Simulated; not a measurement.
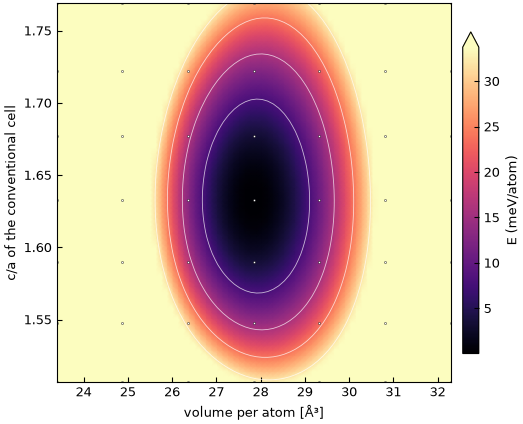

Cd₂SeS (P3m1, No. 156; 4 atoms in the cell). The energy is mapped over volume and the cell's shape. The first coordinate is: volume per atom; the second: c/a of the conventional cell. Nothing is relaxed (fractional coordinates fixed). The scan uses a 7 × 7 grid. Points are written as (first, second). Energies: meV/atom, counted from the lowest grid point. Level of theory: DFT PBE, scalar-relativistic, plane waves, PAW. Settings: cutoff 420 eV, k-mesh 9×9×4 in the order of the run's cell vectors, gaussian smearing 0.05 eV, no spin polarisation.

Drawn: a smooth colour map with a few white contour lines, dots at the grid points, one colour for all values above the top of the scale. Between grid points the surface is interpolated.

Where is the minimum, and how stiff is the well along each coordinate?

Answer. The interpolated minimum is at volume per atom ≈ 27.85 Å³, c/a of the conventional cell ≈ 1.633. The curvatures there are about 0.044 eV/(Å³)² and 14 eV, with a cross term of about 0 eV/Å³ (per cell of 4 atoms). Round the minimum the two coordinates are nearly uncoupled.

Time and hardware: the run behind this (4 atoms in its input) took 25 min (wall time) on one thread of Arm Neoverse N1. Launch command: `dft run input.yaml --threads 1 --pin off --max-ram 2048MiB --backend cpu --events-out ev --progress --plain --runs-dir out`. The host was shared with other jobs. The program was a development build.
